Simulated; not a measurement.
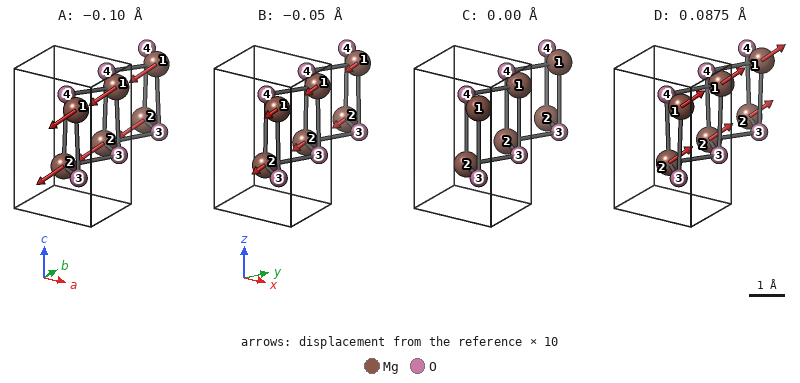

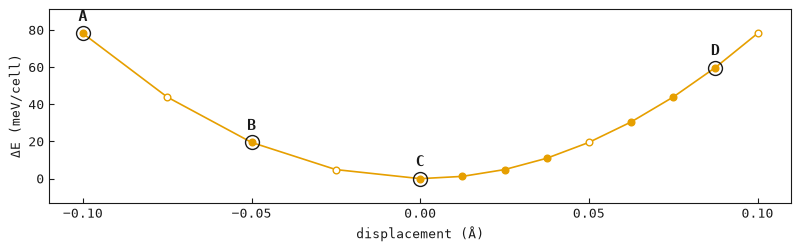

A scan of a crystal of MgO (P6_3/mmc): the whole Mg sublattice is shifted rigidly, along Cartesian [1 1 1], all else fixed. The lettered frames are marked on the plot. Hollow markers are points alike by symmetry, not computed again. A ball-and-stick model of the cell of the calculation, repeated 1 × 3 × 1 with one cell outlined, seen slightly off an axis. Red arrows: displacements from the reference.

All numbers below come from DFT r2SCAN, scalar-relativistic, plane waves, PAW. Settings: plane-wave cutoff 500 eV; k-point mesh 6 × 6 × 6; occupations cold; smearing width 0.02 eV; no spin polarisation. Energies (free energies at the smearing named) are counted from the cell as listed in its source, which wasn't relaxed.

> Describe the profile.

Of the computed points the lowest is at the displacement 0.00 Å, 0.0 meV/cell. At the ends of the scan the energy is 78.2 meV/cell (−0.10 Å) and 78.2 meV/cell (0.10 Å). A fit over the points gives a curvature at zero of about 16 eV/Å² per cell. The well is symmetric. At the highest point the shortest interatomic distance is 1.94 Å, against 2.01 Å in the reference. The distortion takes the space group from P6_3/mmc to P1.

Time and hardware: 9 of the runs behind this (r2SCAN single point; inputs of 4 atoms) took 6.3 to 31 s of wall time each (median 30 s), on one thread of AMD EPYC (Zen 3). Launch command: `dft run input.yaml --threads 1 --pin off --max-ram 2560MiB --backend cpu --events-out ev --progress --plain --runs-dir out`. The hosts were shared, and the program was a development build.
